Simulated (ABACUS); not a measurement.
## Electronic-structure run, with input and output: ZrO₂

System: ZrO₂ (3 atoms in the cell).
Method: Kohn-Sham DFT of a periodic cell, PBE, SG15 ONCV 1.2 PBE, no spin polarisation (ABACUS 3.10.1).

The structure derives from a Materials Project entry. It belongs to a series of runs on one base structure; here: bands on the converged density.

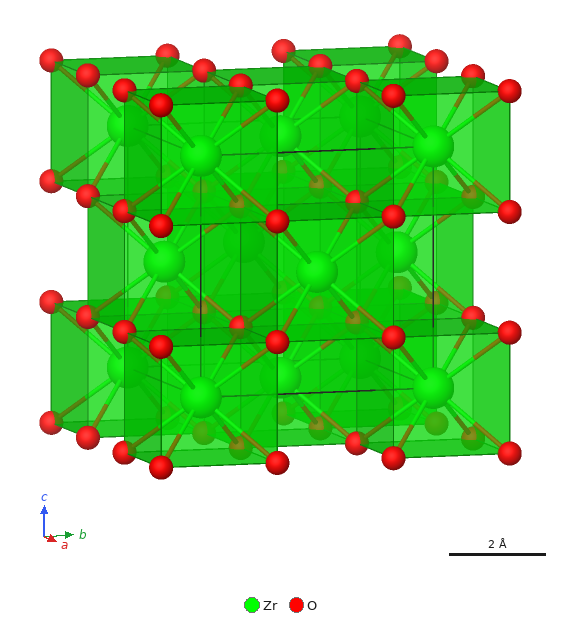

Figure 1. The input geometry (polyhedral view of the cell 4 times as large as that of the calculation, set on its symmetry axes, seen slightly off an axis; polyhedra are completed across the faces of the cell).

Summary:

| quantity | value |
| --- | --- |
| outcome | converged |
| space group (tolerance 0.01 Å) | Fm-3m (225) |
| electrons treated | 24 |
| Fermi energy of the self-consistent step | 13.110 eV |
| gap on the band path | 3.33 eV |
| hardware | 4 threads of AMD EPYC (Zen 3), 16 GiB of memory available, shared host |
| wall time | 4.7 s (CPU time 14 s) |
| peak memory | 0.52 GiB |

Remarks:

Points of doubt noted for this run: home made orbitals.

Input:
```
INPUT_PARAMETERS
suffix              ZrO2
calculation         nscf
basis_type          lcao
pseudo_dir          ./
orbital_dir         ./
symmetry            -1
dft_functional      pbe
ecutwfc             100.0
pseudo_rcut         10
nspin               1
nbands              22
ks_solver           genelpa
smearing_method     fd
smearing_sigma      0.00367493
scf_thr             1e-07
scf_nmax            100
mixing_type         broyden
mixing_beta         0.7
init_chg            file
out_band            1
```

File STRU:
```
ATOMIC_SPECIES
Zr 91.2240 Zr_ONCV_PBE-1.2.upf
O 15.9990 O_ONCV_PBE-1.2.upf

NUMERICAL_ORBITAL
Zr_confined-atom_8au_4s3p3d1f.orb
O_confined-atom_6au_3s3p2d1f.orb

LATTICE_CONSTANT
1.8897261246

LATTICE_VECTORS
0.0000000000 2.5450727058 2.5450727058
2.5450727058 0.0000000000 2.5450727058
2.5450727058 2.5450727058 0.0000000000

ATOMIC_POSITIONS
Direct

Zr
0.0
1
0.0000000000 0.0000000000 0.0000000000 1 1 1

O
0.0
2
0.7500000000 0.7500000000 0.7500000000 1 1 1
0.2500000000 0.2500000000 0.2500000000 1 1 1
```

File KPT:
```
K_POINTS
12
Line
0.00000000 0.00000000 0.00000000 10 // G
0.50000000 0.00000000 0.50000000 10 // X
0.50000000 0.25000000 0.75000000 10 // W
0.37500000 0.37500000 0.75000000 10 // K
0.00000000 0.00000000 0.00000000 10 // G
0.50000000 0.50000000 0.50000000 10 // L
0.62500000 0.25000000 0.62500000 10 // U
0.50000000 0.25000000 0.75000000 10 // W
0.50000000 0.50000000 0.50000000 10 // L
0.37500000 0.37500000 0.75000000 1 // K
0.62500000 0.25000000 0.62500000 10 // U
0.50000000 0.00000000 0.50000000 1 // X
```

Run as:
```bash
OMP_NUM_THREADS=1 mpirun -np 4 abacus > log
```

The program's output:
```
ABACUS v3.10.1

               Atomic-orbital Based Ab-initio Computation at UStc

 ------------------------------------------------------------------------------------

 READING GENERAL INFORMATION
                           global_out_dir = OUT.ZrO2/
                           global_in_card = INPUT
                               pseudo_dir = ./
                              orbital_dir = ./
                                    DSIZE = 4
                                    GSIZE = 1

 READING UNITCELL INFORMATION
                                    ntype = 2
                  lattice constant (Bohr) = 1.88973
              lattice constant (Angstrom) = 1

 READING ATOM TYPE 1
                               atom label = Zr
                      L=0, number of zeta = 4
                      L=1, number of zeta = 3
                      L=2, number of zeta = 3
                      L=3, number of zeta = 1
             number of atom for this type = 1

 READING ATOM TYPE 2
                               atom label = O
                      L=0, number of zeta = 3
                      L=1, number of zeta = 3
                      L=2, number of zeta = 2
                      L=3, number of zeta = 1
             number of atom for this type = 2

                        TOTAL ATOM NUMBER = 3
DIRECT COORDINATES
    atom                   x                   y                   z     mag                  vx                  vy                  vz
taud_Zr1            0.0000000000        0.0000000000        0.0000000000  0.0000        0.0000000000        0.0000000000        0.0000000000
taud_O1            0.7500000000        0.7500000000        0.7500000000  0.0000        0.0000000000        0.0000000000        0.0000000000
taud_O2            0.2500000000        0.2500000000        0.2500000000  0.0000        0.0000000000        0.0000000000        0.0000000000

                          Volume (Bohr^3) = 222.499
                             Volume (A^3) = 32.9708

 Lattice vectors: (Cartesian coordinate: in unit of a_0)
                   +0            +2.54507            +2.54507
             +2.54507                  +0            +2.54507
             +2.54507            +2.54507                  +0
 Reciprocal vectors: (Cartesian coordinate: in unit of 2 pi/a_0)
            -0.196458           +0.196458           +0.196458
            +0.196458           -0.196458           +0.196458
            +0.196458           +0.196458           -0.196458
 The esolver type has been set to : ksdft_lcao

                PAO radial cut off (Bohr) = 10

 Read in pseudopotential file is Zr_ONCV_PBE-1.2.upf
                     pseudopotential type = NC
          exchange-correlation functional = PBE
                 nonlocal core correction = 0
                        valence electrons = 12
                                     lmax = 2
                           number of zeta = 0
                     number of projectors = 6
                           L of projector = 0
                           L of projector = 0
                           L of projector = 1
                           L of projector = 1
                           L of projector = 2
                           L of projector = 2
                PAO radial cut off (Bohr) = 10

 Read in pseudopotential file is O_ONCV_PBE-1.2.upf
                     pseudopotential type = NC
          exchange-correlation functional = PBE
                 nonlocal core correction = 0
                        valence electrons = 6
                                     lmax = 1
                           number of zeta = 0
                     number of projectors = 4
                           L of projector = 0
                           L of projector = 0
                           L of projector = 1
                           L of projector = 1
     initial pseudo atomic orbital number = 0

 SETUP THE ELECTRONS NUMBER
            electron number of element Zr = 12
      total electron number of element Zr = 12
             electron number of element O = 6
       total electron number of element O = 12
            AUTOSET number of electrons:  = 24
                           occupied bands = 12
                                   NLOCAL = 93
                                   NBANDS = 22
                                   NBANDS = 22
                                   NLOCAL = 93

%%%%%%%%%%%%%%%%%%%%%%%%%%%%%%%%%%%%%%%%%%%%%%%%%%%%%%%%%%%%%%%%%%%%%%%%%%%%%%%%%%%%%%%%%%%%%%%%%%%%%%%%%%
 Warning: the number of valence electrons in pseudopotential > 4 for Zr: [Kr] 4d2 5s2
 Pseudopotentials with additional electrons can yield (more) accurate outcomes, but may be less efficient.
 If you're confident that your chosen pseudopotential is appropriate, you can safely ignore this warning.
%%%%%%%%%%%%%%%%%%%%%%%%%%%%%%%%%%%%%%%%%%%%%%%%%%%%%%%%%%%%%%%%%%%%%%%%%%%%%%%%%%%%%%%%%%%%%%%%%%%%%%%%%%

 SETUP THE PLANE WAVE BASIS
 energy cutoff for charge/potential (unit:Ry) = 400
            fft grid for charge/potential = [ 45, 45, 45 ]
                        fft grid division = [ 3, 3, 3 ]
        big fft grid for charge/potential = [ 15, 15, 15 ]
                                     nbxx = 900
                                     nrxx = 24300

 SETUP PLANE WAVES FOR CHARGE/POTENTIAL
                    number of plane waves = 30155
                         number of sticks = 1285

 PARALLEL PW FOR CHARGE/POTENTIAL
     PROC   COLUMNS(POT)             PW
        1            320           7539
        2            321           7539
        3            322           7538
        4            322           7539
 --------------- sum -------------------
        4           1285          30155
                            number of |g| = 307
                                  max |g| = 36.1256
                                  min |g| = 0.115787

----------- Double Check Mixing Parameters Begin ------------
mixing_type: broyden
mixing_beta: 0.7
mixing_gg0: 1
mixing_gg0_min: 0.1
mixing_ndim: 8
----------- Double Check Mixing Parameters End ------------

 SETUP K-POINTS
                                    nspin = 1
                                   nkstot = 102
K-POINTS DIRECT COORDINATES
 KPOINTS    DIRECT_X    DIRECT_Y    DIRECT_Z  WEIGHT
       1  0.00000000  0.00000000  0.00000000  1.0000
       2  0.05000000  0.00000000  0.05000000  1.0000
       3  0.10000000  0.00000000  0.10000000  1.0000
       4  0.15000000  0.00000000  0.15000000  1.0000
       5  0.20000000  0.00000000  0.20000000  1.0000
       6  0.25000000  0.00000000  0.25000000  1.0000
       7  0.30000000  0.00000000  0.30000000  1.0000
       8  0.35000000  0.00000000  0.35000000  1.0000
       9  0.40000000  0.00000000  0.40000000  1.0000
      10  0.45000000  0.00000000  0.45000000  1.0000
      11  0.50000000  0.00000000  0.50000000  1.0000
      12  0.50000000  0.02500000  0.52500000  1.0000
      13  0.50000000  0.05000000  0.55000000  1.0000
      14  0.50000000  0.07500000  0.57500000  1.0000
      15  0.50000000  0.10000000  0.60000000  1.0000
      16  0.50000000  0.12500000  0.62500000  1.0000
      17  0.50000000  0.15000000  0.65000000  1.0000
      18  0.50000000  0.17500000  0.67500000  1.0000
      19  0.50000000  0.20000000  0.70000000  1.0000
      20  0.50000000  0.22500000  0.72500000  1.0000
      21  0.50000000  0.25000000  0.75000000  1.0000
      22  0.48750000  0.26250000  0.75000000  1.0000
      23  0.47500000  0.27500000  0.75000000  1.0000
      24  0.46250000  0.28750000  0.75000000  1.0000
      25  0.45000000  0.30000000  0.75000000  1.0000
      26  0.43750000  0.31250000  0.75000000  1.0000
      27  0.42500000  0.32500000  0.75000000  1.0000
      28  0.41250000  0.33750000  0.75000000  1.0000
      29  0.40000000  0.35000000  0.75000000  1.0000
      30  0.38750000  0.36250000  0.75000000  1.0000
[... 72 further k points ...]

           k-point number in this process = 102
       minimum distributed K point number = 102

[... K-POINTS CARTESIAN COORDINATES: 102 rows ...]

[... K-POINTS DIRECT COORDINATES: 102 rows ...]

 SETUP PLANE WAVES FOR WAVE FUNCTIONS
     energy cutoff for wavefunc (unit:Ry) = 100
              fft grid for wave functions = [ 45, 45, 45 ]
                    number of plane waves = 4645
                         number of sticks = 367

 PARALLEL PW FOR WAVE FUNCTIONS
     PROC   COLUMNS(POT)             PW
        1             91           1161
        2             92           1161
        3             92           1161
        4             92           1162
 --------------- sum -------------------
        4            367           4645

 SET NONLOCAL PSEUDOPOTENTIAL PROJECTORS
 SET NONLOCAL PSEUDOPOTENTIAL PROJECTORS
 max number of nonlocal projetors among all species is 6

 -------------------------------------------
 NONSELF-CONSISTENT
 -------------------------------------------

 SETUP SEARCHING RADIUS FOR PROGRAM TO SEARCH ADJACENT ATOMS
                  longest orb rcut (Bohr) = 8
   longest nonlocal projector rcut (Bohr) = 2.54
                     search radius (Bohr) = 21.1
              searching radius is (Bohr)) = 21.1
         searching radius unit is (Bohr)) = 1.89
                         PeriodicBoundary = 1
                        Radius(unit:lat0) = 11.2
                                   glayer = [ 5, 5, 5 ]
                             glayer_minus = [ 4, 4, 4 ]

Find the coordinate range of the input atom(unit:lat0).
                                  min_tau = [ -20.4, -20.4, -20.4 ]
                                  max_tau = [ 24.2, 24.2, 24.2 ]
                                BoxNumber = [ 9, 9, 9 ]

 SETUP EXTENDED REAL SPACE GRID FOR GRID INTEGRATION
                          real space grid = [ 45, 45, 45 ]
                 big cell numbers in grid = [ 15, 15, 15 ]
             meshcell numbers in big cell = [ 3, 3, 3 ]
                        extended fft grid = [ 22, 22, 22 ]
                dimension of extened grid = [ 60, 60, 60 ]
                            UnitCellTotal = 125
              Atom number in sub-FFT-grid = 3
    Local orbitals number in sub-FFT-grid = 93
                                ParaV.nnr = 172879
                                 init_chg = file
 try to read charge from file
 Read in the charge density: OUT.ZrO2//ZrO2-CHARGE-DENSITY.restart

 LCAO ALGORITHM --------------- ION=   1  ELEC=   1--------------------------------
[... levels at 102 k points of this process ...]

 Density error is 0.00000000000
----------------------------------------------------------
     Energy           Rydberg                 eV
----------------------------------------------------------
 E_KohnSham     -159.1773962511      -2165.7195818189
 E_KS(sigma->0) -159.1773962511      -2165.7195818189
 E_Harris       -159.1773962511      -2165.7195818189
 E_band         -4.4471165601        -60.5061248874
 E_one_elec     -25.4214668539       -345.8768007314
 E_Hartree      27.4561632538        373.5602654702
 E_xc           -26.0887810234       -354.9560757931
 E_Ewald        -135.1233116276      -1838.4469707646
 E_entropy(-TS) -0.0000000000        -0.0000000000
 E_descf        0.0000000000         0.0000000000
 E_exx          0.0000000000         0.0000000000
 E_Fermi        0.9754298913         13.2714045212
----------------------------------------------------------

 charge density convergence is achieved
 final etot is -2165.7195818 eV
 EFERMI = 13.271404521 eV

 STATE ENERGY(eV) AND OCCUPATIONS    NSPIN == 1
 1/102 kpoint (Cartesian) = 0.0000 0.0000 0.0000 (930 pws)
       1       -35.9729      0.0196078
       2       -13.7962      0.0196078
       3       -13.7962      0.0196078
       4       -13.7962      0.0196078
       5       -6.00833      0.0196078
       6       -3.44095      0.0196078
       7        6.91479      0.0196078
       8        6.91479      0.0196078
       9        6.91479      0.0196078
      10        11.6172      0.0196078
      11        11.6172      0.0196078
      12        11.6172      0.0196078
      13        15.4857    1.14562e-21
      14        15.4857    1.14562e-21
      15        18.7885    2.35149e-50
      16        21.4853    8.85855e-74
      17        21.4853    8.85855e-74
      18        21.4853    8.85855e-74
      19        26.5800        0.00000
      20        26.5800        0.00000
      21        26.5800        0.00000
      22        34.9139        0.00000

 2/102 kpoint (Cartesian) = 0.0000 0.019646 0.0000 (939 pws)
       1       -35.9714      0.0196078
       2       -13.8171      0.0196078
       3       -13.8005      0.0196078
       4       -13.8005      0.0196078
       5       -5.95932      0.0196078
       6       -3.47840      0.0196078
       7        6.94453      0.0196078
       8        6.94453      0.0196078
       9        7.01700      0.0196078
      10        11.3852      0.0196078
      11        11.6249      0.0196078
      12        11.6249      0.0196078
      13        15.5137    6.54243e-22
      14        15.5939    1.31786e-22
      15        18.9140    1.91198e-51
      16        21.3868    6.35243e-73
      17        21.3868    6.35243e-73
      18        21.4386    2.25320e-73
      19        26.5125        0.00000
      20        26.6817        0.00000
      21        26.6817        0.00000
      22        35.1575        0.00000

 3/102 kpoint (Cartesian) = 0.0000 0.039292 0.0000 (942 pws)
       1       -35.9670      0.0196078
       2       -13.8768      0.0196078
       3       -13.8130      0.0196078
       4       -13.8130      0.0196078
       5       -5.81699      0.0196078
       6       -3.58367      0.0196078
       7        7.03353      0.0196078
       8        7.03353      0.0196078
       9        7.31548      0.0196078
      10        10.7959      0.0196078
      11        11.6427      0.0196078
      12        11.6427      0.0196078
      13        15.5963    1.25594e-22
      14        15.8336    1.08940e-24
      15        19.2548    2.09750e-54
      16        21.1230    1.24198e-70
      17        21.1230    1.24198e-70
      18        21.2965    3.86510e-72
      19        26.3761        0.00000
      20        26.9584        0.00000
      21        26.9584        0.00000
      22        35.0801        0.00000

 4/102 kpoint (Cartesian) = 0.0000 0.058937 0.0000 (941 pws)
       1       -35.9602      0.0196078
       2       -13.9667      0.0196078
       3       -13.8324      0.0196078
       4       -13.8324      0.0196078
       5       -5.59456      0.0196078
       6       -3.73898      0.0196078
       7        7.18089      0.0196078
       8        7.18089      0.0196078
       9        7.78791      0.0196078
      10        10.0295      0.0196078
      11        11.6555      0.0196078
      12        11.6555      0.0196078
      13        15.7286    8.89606e-24
      14        16.0775    8.30334e-27
      15        19.7278    1.63127e-58
      16        20.7652    1.59274e-67
      17        20.7652    1.59274e-67
      18        21.0540    4.94257e-70
      19        26.3069        0.00000
      20        27.3474        0.00000
      21        27.3474        0.00000
      22        34.1264        0.00000

 5/102 kpoint (Cartesian) = 0.0000 0.078583 0.0000 (950 pws)
       1       -35.9516      0.0196078
       2       -14.0751      0.0196078
       3       -13.8567      0.0196078
       4       -13.8567      0.0196078
       5       -5.31201      0.0196078
       6       -3.92265      0.0196078
       7        7.38456      0.0196078
       8        7.38456      0.0196078
       9        8.40305      0.0196078
      10        9.21157      0.0196078
      11        11.6408      0.0196078
      12        11.6408      0.0196078
      13        15.9027    2.73705e-25
      14        16.2516    2.54971e-28
      15        20.2650    3.52426e-63
      16        20.3865    3.09793e-64
      17        20.3865    3.09793e-64
      18        20.7080    5.00424e-67
      19        26.4062        0.00000
      20        27.7846        0.00000
      21        27.7846        0.00000
      22        33.0999        0.00000

 6/102 kpoint (Cartesian) = 0.0000 0.098229 0.0000 (962 pws)
       1       -35.9421      0.0196078
       2       -14.1896      0.0196078
       3       -13.8836      0.0196078
       4       -13.8836      0.0196078
       5       -4.99403      0.0196078
       6       -4.11342      0.0196078
       7        7.64044      0.0196078
       8        7.64044      0.0196078
       9        8.41756      0.0196078
      10        9.12404      0.0196078
      11        11.5743      0.0196078
      12        11.5743      0.0196078
      13        16.1063    4.66604e-27
      14        16.3212    6.34158e-29
      15        20.0442    2.91362e-61
      16        20.0442    2.91362e-61
      17        20.2617    3.76250e-63
      18        20.8612    2.33598e-68
      19        26.6839        0.00000
      20        28.2164        0.00000
      21        28.2164        0.00000
      22        32.0992        0.00000

[... levels at 96 further k points ...]

 --------------------------------------------
 !FINAL_ETOT_IS -2165.719581818900 eV
 --------------------------------------------

 Output bands in file: OUT.ZrO2/BANDS_1.dat
```

Standard output:
```
ABACUS v3.10.1

               Atomic-orbital Based Ab-initio Computation at UStc

%%%%%%%%%%%%%%%%%%%%%%%%%%%%%%%%%%%%%%%%%%%%%%%%%%%%%%%%%%%%%%%%%%%%%%%%%%%%%%%%%%%%%%%%%%%%%%%%%%%%%%%%%
 Warning: the number of valence electrons in pseudopotential > 4 for Zr: [Kr] 4d2 5s2
 Pseudopotentials with additional electrons can yield (more) accurate outcomes, but may be less efficient.
 If you're confident that your chosen pseudopotential is appropriate, you can safely ignore this warning.
%%%%%%%%%%%%%%%%%%%%%%%%%%%%%%%%%%%%%%%%%%%%%%%%%%%%%%%%%%%%%%%%%%%%%%%%%%%%%%%%%%%%%%%%%%%%%%%%%%%%%%%%%

 UNIFORM GRID DIM        : 45 * 45 * 45
 UNIFORM GRID DIM(BIG)   : 15 * 15 * 15
 ---------------------------------------------------------
 ---------------------------------------------------------
 SPIN    KPOINTS         PROCESSORS  THREADS     NBASE
 1       102             4           4           93
 ---------------------------------------------------------
 Use Systematically Improvable Atomic bases
 ---------------------------------------------------------
 ELEMENT ORBITALS        NBASE       NATOM       XC
 Zr      4s3p3d1f-8au    35          1
 O       3s3p2d1f-6au    29          2
 ---------------------------------------------------------
 Initial plane wave basis and FFT box
 ---------------------------------------------------------
 -------------------------------------------
 NONSELF-CONSISTENT :
 -------------------------------------------
 START CHARGE      : file
 ITER       ETOT/eV          EDIFF/eV         DRHO     TIME/s
 GE1     -2.16571958e+03   0.00000000e+00   0.0000e+00   2.47
```
